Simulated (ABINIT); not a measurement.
# Phonons q calculation of Ti2O (part 1 of 3)

Ti2O (P-3m1, 3 atoms in the cell), computed with Kohn-Sham DFT of a periodic cell, PBEsol, PseudoDojo NC SR PBEsol v0.4.1 standard, no spin polarisation (ABINIT 10.8.3).

The structure derives from an entry of the Crystallography Open Database.

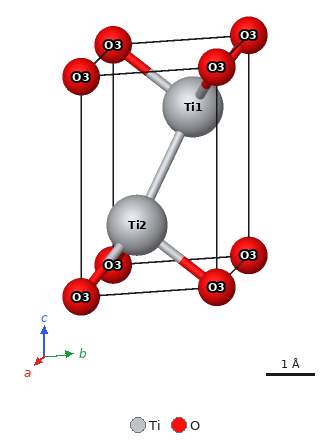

**Figure 1.** The input geometry (ball-and-stick view of the cell of the calculation, seen slightly off an axis; atoms are numbered from 1 in the order of the input). An atom can appear more than once, as a periodic image.

### Summary

| quantity | value |
| --- | --- |
| outcome | converged |
| space group (tolerance 0.01 Å) | P-3m1 (164) |
| electrons treated | 30 |
| free energy | −3679.4408 eV |
| Fermi energy | 11.486 eV |
| pressure | −0.09 GPa |
| largest force (length of the vector) | 0.081 eV/Å |
| hardware | 4 threads of Arm Neoverse V2, 24 GiB of memory available, shared host |

Further notes kept with the run: chneut/=0 not allowed with q/=0 => chneut reset to 0 locally; asr/=0 not allowed with q/=0 => asr reset to 0 locally. Points of doubt noted for this run: atoms not at rest; k mesh coarse for metal response.

### The input
```
# Datasets
ndtset 2

# Pseudopotentials
pp_dirpath "./"
pseudos "Ti.upf, O.upf"

# Structure
acell 3*1.0
rprim
     5.5841387707     0.0000000000     0.0000000000
    -2.7920693854     4.8360060246     0.0000000000
     0.0000000000     0.0000000000     8.9097712692
ntypat 2
znucl 22 8
natom 3
typat 1 1 2
chkprim 0
chksymtnons 0
tolsym 1.0e-6
xred
            1/3            2/3   0.7374771400
            2/3            1/3   0.2625228600
            0.0            0.0            0.0

# Plane-wave basis
ecut 42.0
ecutsm 0.5

# k points
ngkpt 8 8 4
nshiftk 1
shiftk 0.0 0.0 0.5

# Exchange and correlation
ixc -116133

# Bands and occupations
nband 23
occopt 3
tsmear 0.05 eV

# SCF cycle
nstep 80

# Output
prteig 0
prtebands 0
prtwf 0
prtden 0
prtpot 0

# Dataset 1: ground state
kptopt1 1
tolvrs1 1.0e-15
prtwf1 1
tolwfr1 1.0e-14
nbdbuf1 4
nline1 6

# Dataset 2: atomic displacements at q = 0.5 0.0 0.0
rfphon2 1
rfatpol2 1 3
rfdir2 1 1 1
getwfk2 1
kptopt2 3
nqpt2 1
qpt2 1/2 0.0 0.0
tolvrs2 1.0e-8
```

Launched with:
```bash
mpirun --bind-to none -np 4 abinit run.abi > log 2>&1
```

### What the program printed
```
.Version 10.8.3 of ABINIT
 DATASET    1 : space group P-3 m 1 (#164); Bravais hP (primitive hexag.)
================================================================================
 Values of the parameters that define the memory need for DATASET  1.
     intxc =       0    ionmov =       0      iscf =       7    lmnmax =       6
     lnmax =       6     mgfft =      54  mpssoang =       3    mqgrid =    3001
     natom =       3  nloc_mem =       1    nspden =       1   nspinor =       1
    nsppol =       1      nsym =      12    n1xccc =    2501    ntypat =       2
    occopt =       3   xclevel =       2
       mpw =        3143          nfft =       69984          nkpt =          30
================================================================================
================================================================================

 DATASET    2 : space group P-3 m 1 (#164); Bravais hP (primitive hexag.)
================================================================================
 Values of the parameters that define the memory need for DATASET  2 (RF).
     intxc =       0      iscf =       7    lmnmax =       6     lnmax =       6
     mgfft =      54  mpssoang =       3    mqgrid =    3001     natom =       3
  nloc_mem =       1    nspden =       1   nspinor =       1    nsppol =       1
      nsym =      12    n1xccc =    2501    ntypat =       2    occopt =       3
   xclevel =       2
      nfft =       69984          nkpt =         256
================================================================================
================================================================================

--------------------------------------------------------------------------------
------------- Echo of variables that govern the present computation ------------
--------------------------------------------------------------------------------
 -outvars: echo values of preprocessed input variables --------
            acell      1.0000000000E+00  1.0000000000E+00  1.0000000000E+00 Bohr
              amu      4.78800000E+01  1.59994000E+01
          chkprim           0
      chksymtnons           0
             ecut      4.20000000E+01 Hartree
           ecutsm      5.00000000E-01 Hartree
           getwfk1          0
           getwfk2          1
              ixc     -116133
           jdtset        1    2
                       outvar_i_n : Printing only first  50 k-points.
           kptopt1          1
           kptopt2          3
         kptrlatt        8    0    0      0    8    0      0    0    4
          kptrlen      3.56390851E+01
            natom           3
            nband1         23
            nband2         23
           nbdbuf1          4
           nbdbuf2          2
           ndtset           2
            ngfft          36      36      54
             nkpt1         30
             nkpt2        256
            nline1          6
            nline2          4
             nqpt1          0
             nqpt2          1
            nstep          80
             nsym          12
           ntypat           2
                       prtocc : prtvol=0, do not print more k-points.
           occopt           3
        optdriver1          0
        optdriver2          1
           prtden           0
        prtebands           0
           prteig           0
            prtwf1          1
            prtwf2          0
              qpt1     0.00000000E+00  0.00000000E+00  0.00000000E+00
              qpt2     5.00000000E-01  0.00000000E+00  0.00000000E+00
           rfphon1          0
           rfphon2          1
            rprim      5.5841387707E+00  0.0000000000E+00  0.0000000000E+00
                      -2.7920693854E+00  4.8360060246E+00  0.0000000000E+00
                       0.0000000000E+00  0.0000000000E+00  8.9097712692E+00
           shiftk      0.00000000E+00  0.00000000E+00  5.00000000E-01
          spgroup         164
           tolsym      1.00000000E-06
           tolvrs1     1.00000000E-15
           tolvrs2     1.00000000E-08
           tolwfr1     1.00000000E-14
           tolwfr2     0.00000000E+00
           tsmear      1.83746611E-03 Hartree
            typat      1  1  2
                       outvars : Printing only first  50 k-points.
           xangst     -1.7639218155E-11  1.7060694522E+00  3.4770925499E+00
                       1.4774994890E+00  8.5303472609E-01  1.2377553570E+00
                       0.0000000000E+00  0.0000000000E+00  0.0000000000E+00
            xcart     -3.3333291389E-11  3.2240040164E+00  6.5707526337E+00
                       2.7920693853E+00  1.6120020082E+00  2.3390186355E+00
                       0.0000000000E+00  0.0000000000E+00  0.0000000000E+00
             xred      3.3333333333E-01  6.6666666667E-01  7.3747714000E-01
                       6.6666666667E-01  3.3333333333E-01  2.6252286000E-01
                       0.0000000000E+00  0.0000000000E+00  0.0000000000E+00
            znucl       22.00000    8.00000

================================================================================

 chkinp: Checking input parameters for consistency, jdtset=   1.

 chkinp: Checking input parameters for consistency, jdtset=   2.

================================================================================
== DATASET  1 ==================================================================

--- !DatasetInfo
iteration_state: {dtset: 1, }
dimensions: {natom: 3, nkpt: 30, mband: 23, nsppol: 1, nspinor: 1, nspden: 1, mpw: 3143, }
cutoff_energies: {ecut:  42.0, pawecutdg:  -1.0, }
electrons: {nelect:   3.00000000E+01, charge:   0.00000000E+00, occopt:   3.00000000E+00, tsmear:   1.83746611E-03, }
meta: {optdriver: 0, ionmov: 0, optcell: 0, iscf: 7, paral_kgb: 0, }
...

 Real(R)+Recip(G) space primitive vectors, cartesian coordinates (Bohr,Bohr^-1):
 R(1)=  5.5841388  0.0000000  0.0000000  G(1)=  0.1790786  0.1033911  0.0000000
 R(2)= -2.7920694  4.8360060  0.0000000  G(2)=  0.0000000  0.2067822  0.0000000
 R(3)=  0.0000000  0.0000000  8.9097713  G(3)=  0.0000000  0.0000000  0.1122363
 Unit cell volume ucvol=  2.4060774E+02 bohr^3
 Angles (23,13,12)=  9.00000000E+01  9.00000000E+01  1.20000000E+02 degrees

 getcut: wavevector=  0.0000  0.0000  0.0000  ngfft=  36  36  54
         ecut(hartree)=     42.000   => boxcut(ratio)=   2.07748

--- Pseudopotential description ------------------------------------------------
- pspini: atom type   1  psp file is ./Ti.upf
  22.00000  12.00000  180301                  znucl, zion, pspdat
12 -116133 2 -1 1586                          pspcod,pspxc,lmax,lloc,mmax
     nproj     2     2     2

- pspini: atom type   2  psp file is ./O.upf
   8.00000   6.00000  180301                  znucl, zion, pspdat
12 -116133 2 -1 936                           pspcod,pspxc,lmax,lloc,mmax
     nproj     2     2     1

   1.07302515E+03                                ecore*ucvol(ha*bohr**3)
--------------------------------------------------------------------------------

================================================================================

--- !BeginCycle
iteration_state: {dtset: 1, }
solver: {iscf: 7, nstep: 80, nline: 6, wfoptalg: 0, }
tolerances: {tolwfr: 1.00E-14, tolvrs: 1.00E-15, }
...

     iter   Etot(hartree)      deltaE(h)  residm     vres2
 ETOT  1  -135.05757013156    -1.351E+02 6.684E-02 4.481E+02
 ETOT  2  -134.85518568178     2.024E-01 3.565E-04 1.975E+03
 ETOT  3  -135.21164306885    -3.565E-01 4.627E-03 3.471E+01
 ETOT  4  -135.21676867897    -5.126E-03 1.139E-04 7.762E-01
 ETOT  5  -135.21693375026    -1.651E-04 3.430E-06 1.720E-01
 ETOT  6  -135.21695433600    -2.059E-05 2.325E-07 1.083E-02
 ETOT  7  -135.21695560588    -1.270E-06 2.789E-08 5.962E-04
 ETOT  8  -135.21695569292    -8.705E-08 1.571E-09 2.070E-05
 ETOT  9  -135.21695569536    -2.431E-09 3.616E-10 3.042E-07
 ETOT 10  -135.21695569540    -4.624E-11 4.948E-11 7.533E-09
 ETOT 11  -135.21695569540    -1.876E-12 1.470E-11 6.561E-11
 ETOT 12  -135.21695569540     1.535E-12 4.137E-12 4.832E-12
 ETOT 13  -135.21695569540     4.832E-13 1.267E-12 3.435E-14
 ETOT 14  -135.21695569540    -1.279E-12 3.694E-13 1.006E-15
 ETOT 15  -135.21695569540     1.847E-12 1.168E-13 1.003E-16
 ETOT 16  -135.21695569540     2.842E-14 3.476E-14 1.018E-17
 ETOT 17  -135.21695569540    -1.506E-12 1.121E-14 1.133E-18
 ETOT 18  -135.21695569540     1.307E-12 9.757E-15 2.315E-18

 At SCF step   18  max residual=  9.76E-15 < tolwfr=  1.00E-14 AND vres2   =  2.31E-18 < tolvrs=  1.00E-15 =>converged.

 Cartesian components of stress tensor (hartree/bohr^3)
  sigma(1 1)=  1.11259577E-05  sigma(3 2)=  0.00000000E+00
  sigma(2 2)=  1.11260273E-05  sigma(3 1)=  0.00000000E+00
  sigma(3 3)= -1.29405316E-05  sigma(2 1)=  1.91750272E-13

--- !ResultsGS
iteration_state: {dtset: 1, }
comment   : Summary of ground state results
lattice_vectors:
- [  5.5841388,   0.0000000,   0.0000000, ]
- [ -2.7920694,   4.8360060,   0.0000000, ]
- [  0.0000000,   0.0000000,   8.9097713, ]
lattice_lengths: [   5.58414,    5.58414,    8.90977, ]
lattice_angles: [ 90.000,  90.000, 120.000, ] # degrees, (23, 13, 12)
lattice_volume:   2.4060774E+02
convergence: {deltae:  1.307E-12, res2:  2.315E-18, residm:  9.757E-15, diffor: null, }
etotal    :  -1.35216956E+02
entropy   :   0.00000000E+00
fermie    :   4.22115038E-01
cartesian_stress_tensor: # hartree/bohr^3
- [  1.11259577E-05,   1.91750272E-13,   0.00000000E+00, ]
- [  1.91750272E-13,   1.11260273E-05,   0.00000000E+00, ]
- [  0.00000000E+00,   0.00000000E+00,  -1.29405316E-05, ]
pressure_GPa:  -9.1317E-02
xred      :
- [  3.3333E-01,   6.6667E-01,   7.3748E-01, Ti]
- [  6.6667E-01,   3.3333E-01,   2.6252E-01, Ti]
- [  0.0000E+00,   0.0000E+00,   0.0000E+00,  O]
cartesian_forces: # hartree/bohr
- [ -0.00000000E+00,   1.90051370E-26,   1.57367611E-03, ]
- [ -0.00000000E+00,  -9.50256849E-27,  -1.57367611E-03, ]
- [ -0.00000000E+00,  -9.50256849E-27,  -0.00000000E+00, ]
force_length_stats: {min:   9.50256849E-27, max:   1.57367611E-03, mean:   1.04911740E-03, }
...

 Integrated electronic density in atomic spheres:
 ------------------------------------------------
 Atom  Sphere_radius  Integrated_density
    1        2.00000          9.53550779
    2        2.00000          9.53550779
    3        2.00000          6.34205161
================================================================================

 ----iterations are completed or convergence reached----

 Mean square residual over all n,k,spin=   20.185E-16; max=  97.572E-16
 reduced coordinates (array xred) for    3 atoms
       0.333333333333      0.666666666667      0.737477140000
       0.666666666667      0.333333333333      0.262522860000
       0.000000000000      0.000000000000      0.000000000000
 rms dE/dt=  6.6096E-03; max dE/dt=  1.4021E-02; dE/dt below (all hartree)
    1       0.000000000000     -0.000000000000     -0.014021094150
    2       0.000000000000      0.000000000000      0.014021094150
    3       0.000000000000      0.000000000000      0.000000000000

 cartesian coordinates (angstrom) at end:
    1     -0.00000000001764     1.70606945218120     3.47709254985684
    2      1.47749948897599     0.85303472609060     1.23775535696349
    3      0.00000000000000     0.00000000000000     0.00000000000000

 cartesian forces (hartree/bohr) at end:
    1     -0.00000000000000     0.00000000000000     0.00157367610530
    2     -0.00000000000000    -0.00000000000000    -0.00157367610530
    3     -0.00000000000000    -0.00000000000000    -0.00000000000000
 frms,max,avg= 7.4183803E-04 1.5736761E-03   0.000E+00  0.000E+00  0.000E+00 h/b

 cartesian forces (eV/Angstrom) at end:
    1     -0.00000000000000     0.00000000000000     0.08092167892735
    2     -0.00000000000000    -0.00000000000000    -0.08092167892735
    3     -0.00000000000000    -0.00000000000000    -0.00000000000000
 frms,max,avg= 3.8146845E-02 8.0921679E-02   0.000E+00  0.000E+00  0.000E+00 e/A
 length scales=  1.000000000000  1.000000000000  1.000000000000 bohr
              =  0.529177210544  0.529177210544  0.529177210544 angstroms
 Fermi (or HOMO) energy (hartree) =   0.42212   Average Vxc (hartree)=  -0.46622
 Eigenvalues (hartree) for nkpt=  30  k points:
 kpt#   1, nband= 23, wtk=  0.00781, kpt=  0.0000  0.0000  0.1250 (reduced coord)
  -1.66798   -1.66319   -0.81473   -0.79029   -0.79029   -0.78714   -0.78714   -0.78707
  -0.35393    0.13123    0.18904    0.18904    0.29685    0.41267    0.44277    0.44277
   0.44371    0.46080    0.46080    0.47763    0.47763    0.57044    0.57044
      occupation numbers for kpt#   1
   2.00000    2.00000    2.00000    2.00000    2.00000    2.00000    2.00000    2.00000
   2.00000    2.00000    2.00000    2.00000    2.00000    1.98833    0.00003    0.00003
   0.00002    0.00000    0.00000    0.00000    0.00000    0.00000    0.00000
 prteigrs : prtvol=0 or 1, do not print more k-points.

--- !EnergyTerms
iteration_state     : {dtset: 1, }
comment             : Components of total free energy in Hartree
kinetic             :  5.80776340046656E+01
hartree             :  2.57649916248296E+01
xc                  : -2.15060473910583E+01
Ewald energy        : -1.02834879576130E+02
psp_core            :  4.45964520235740E+00
local_psp           : -9.75312401766281E+01
non_local_psp       : -1.64670542225800E+00
internal            : -1.35216601734222E+02
'-kT*entropy'       : -3.53961179249489E-04
total_energy        : -1.35216955695401E+02
total_energy_eV     : -3.67944080843327E+03
band_energy         : -1.37339720494546E+01
...

 Cartesian components of stress tensor (hartree/bohr^3)
  sigma(1 1)=  1.11259577E-05  sigma(3 2)=  0.00000000E+00
  sigma(2 2)=  1.11260273E-05  sigma(3 1)=  0.00000000E+00
  sigma(3 3)= -1.29405316E-05  sigma(2 1)=  1.91750272E-13

-Cartesian components of stress tensor (GPa)         [Pressure= -9.1317E-02 GPa]
- sigma(1 1)=  3.27336976E-01  sigma(3 2)=  0.00000000E+00
- sigma(2 2)=  3.27339026E-01  sigma(3 1)=  0.00000000E+00
- sigma(3 3)= -3.80723584E-01  sigma(2 1)=  5.64148777E-09

================================================================================
== DATASET  2 ==================================================================

--- !DatasetInfo
iteration_state: {dtset: 2, }
dimensions: {natom: 3, nkpt: 256, mband: 23, nsppol: 1, nspinor: 1, nspden: 1, mpw: 3143, }
cutoff_energies: {ecut:  42.0, pawecutdg:  -1.0, }
electrons: {nelect:   3.00000000E+01, charge:   0.00000000E+00, occopt:   3.00000000E+00, tsmear:   1.83746611E-03, }
meta: {optdriver: 1, rfphon: 1, }
...

 mkfilename : getwfk/=0, take file _WFK from output of DATASET   1.

 Real(R)+Recip(G) space primitive vectors, cartesian coordinates (Bohr,Bohr^-1):
 R(1)=  5.5841388  0.0000000  0.0000000  G(1)=  0.1790786  0.1033911  0.0000000
 R(2)= -2.7920694  4.8360060  0.0000000  G(2)=  0.0000000  0.2067822  0.0000000
 R(3)=  0.0000000  0.0000000  8.9097713  G(3)=  0.0000000  0.0000000  0.1122363
 Unit cell volume ucvol=  2.4060774E+02 bohr^3
 Angles (23,13,12)=  9.00000000E+01  9.00000000E+01  1.20000000E+02 degrees
 setup1 : take into account q-point for computing boxcut.

 getcut: wavevector=  0.5000  0.0000  0.0000  ngfft=  36  36  54
         ecut(hartree)=     42.000   => boxcut(ratio)=   2.07869
--------------------------------------------------------------------------------

 ==>  initialize data related to q vector <==

 The list of irreducible perturbations for this q vector is:
    1)    idir= 1    ipert=   1
    2)    idir= 2    ipert=   1
    3)    idir= 3    ipert=   1
    4)    idir= 1    ipert=   3
    5)    idir= 2    ipert=   3
    6)    idir= 3    ipert=   3

================================================================================

 The perturbation idir=   1  ipert=   2 is
 symmetric of a previously calculated perturbation.
 So, its SCF calculation is not needed.

 The perturbation idir=   2  ipert=   2 is
 symmetric of a previously calculated perturbation.
 So, its SCF calculation is not needed.

 The perturbation idir=   3  ipert=   2 is
 symmetric of a previously calculated perturbation.
 So, its SCF calculation is not needed.
```
